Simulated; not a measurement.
System: Hf.

Calculation: structures of one element relaxed from several starts, energies per atom over the lowest found; plane waves with PAW datasets, scalar-relativistic, 0 K, zero pressure, differences under 4 meV/atom not resolved, mostly without spin and no moment found where it was tried; k meshes differ from cell to cell, which blurs steps of a few meV. Level: PBE.

```json
{"setting": "wave cutoff", "value": "420 eV"}
```

The lowest cell of each common structure type is shown, the nine lowest types at most, among those that were run; symmetric cells are held by their symmetry and may be saddle points.

Describe the result: the energies of relaxed structures above the lowest found. The cases: hcp; dhcp; omega; fcc; simple hexagonal; bcc; 9R (Sm type); A15; beta-tin.

The lowest is hcp; among the types shown, next comes 9R (Sm type), from 31.6 meV/atom up. In rising order: hcp (0.0); 9R (Sm type) (31.6); omega (44.2); dhcp (50.9); fcc (71.9); bcc (177.8); A15 (246.6); simple hexagonal (471.7); beta-tin (660.1), in meV/atom.

| structure | energy above the lowest (meV/atom) | volume per atom (Å³) |
| --- | --- | --- |
| hcp | 0.0 | 22.54 |
| dhcp | 50.9 | 22.68 |
| omega | 44.2 | 22.31 |
| fcc | 71.9 | 22.55 |
| simple hexagonal | 471.7 | 23.33 |
| bcc | 177.8 | 22.27 |
| 9R (Sm type) | 31.6 | 22.61 |
| A15 | 246.6 | 22.50 |
| beta-tin | 660.1 | 23.32 |

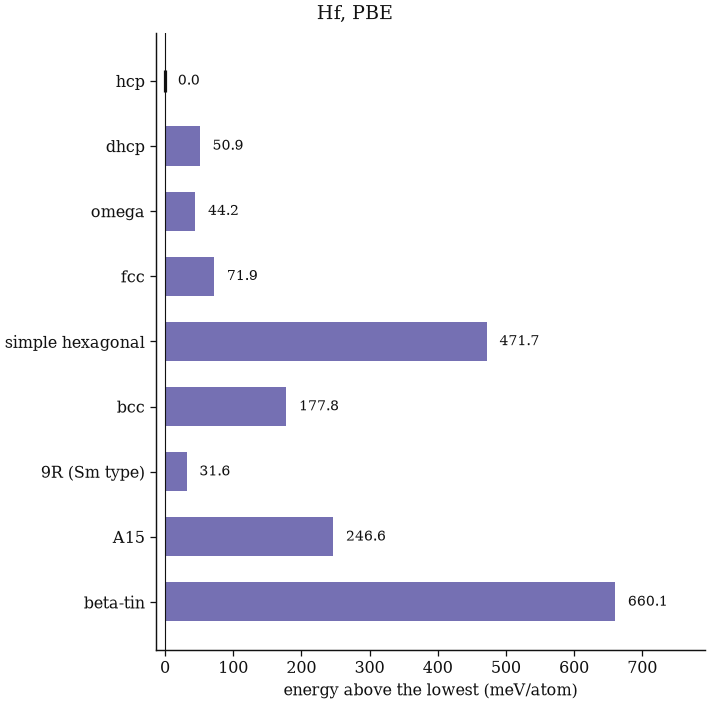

Keep in mind: the lowest cell of this level need not be the phase observed; 6 cells of other types, from 43 meV/atom up, lie in this range and aren't shown.

Cost: 20 timed runs behind this (PBE cell relaxation) took 6.1 s to 6.9 min of wall time each (median 2.6 min), on 1 to 8 threads of Arm Neoverse V1 or Intel Xeon at 2.7 GHz (where recorded). Some hosts were shared, so the times are rough. The program was a development build.
